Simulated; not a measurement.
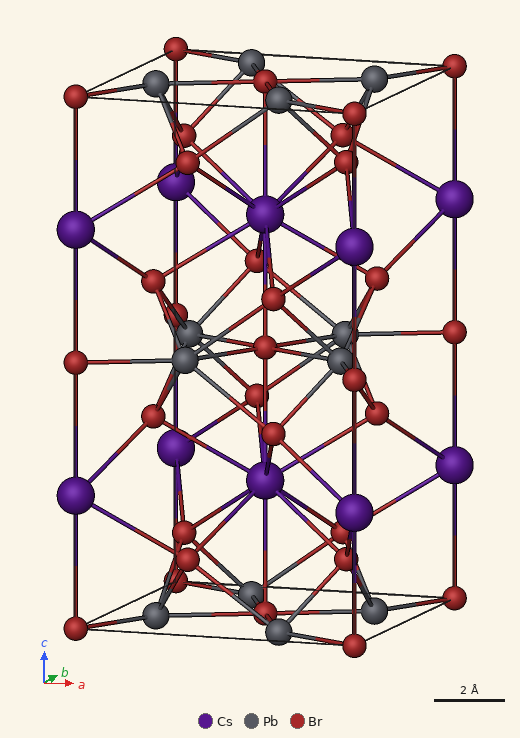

Crystal structure, ball-and-stick style, seen slightly off an axis. The box is the conventional unit cell; atoms on or close to its faces, edges and corners are drawn wherever they repeat.

CsPb2Br5, space group I4/mcm (No. 140), a = 8.528 Å, b = 8.528 Å, c = 15.548 Å, α = 90.00°, β = 90.00°, γ = 90.00°. The cell started as a structure listed in the Materials Project. Earlier steps of the study may have refined or changed the cell and positions. An electronic-structure calculation with the program was run on it.

This one geometry was computed with an electronic-structure code (DFT, plane waves, PAW) at five levels of theory: PBE, PBE0, PBE with spin-orbit coupling, r2SCAN and HSE06. It was relaxed beforehand with r2SCAN.

How does the band gap change with the level of theory?

PBE with spin-orbit coupling: a gap of 2.50 eV, indirect; PBE: a gap of 3.05 eV, indirect; r2SCAN: a gap of 3.45 eV, indirect; HSE06: a gap of 3.91 eV, indirect; PBE0: a gap of 4.59 eV, indirect.

Collect the results in a table.

| level | cutoff (eV) | k-mesh of the run's cell | gap (eV) | pressure (GPa) |
| --- | --- | --- | --- | --- |
| PBE | 420 | 4×4×4 | 3.05 | 0.8 |
| PBE0 | 420 | 4×4×4 | 4.59 | 0.1 |
| PBE with spin-orbit coupling | 420 | 4×4×4 | 2.50 | 0.8 |
| r2SCAN | 500 | 4×4×4 | 3.45 | 0.0 |
| HSE06 | 420 | 4×4×4 | 3.91 | 0.2 |

Gaps are taken on the k-mesh, the band path or extra points of each run.

Cost: 5 timed runs behind this (inputs of 16 atoms) took 8.6 s to 8.1 min of wall time each (median 26 s), on one NVIDIA H100 GPU, with 2 threads of AMD EPYC 7R13 (Zen 3). Among them: PBE band structure, 8.6 s; r2SCAN single point, 11 s; HSE06 single point, 7 min; PBE0 single point, 8.1 min. Each time covers all that its run computed. The hosts were shared with other jobs. The program was a development build.
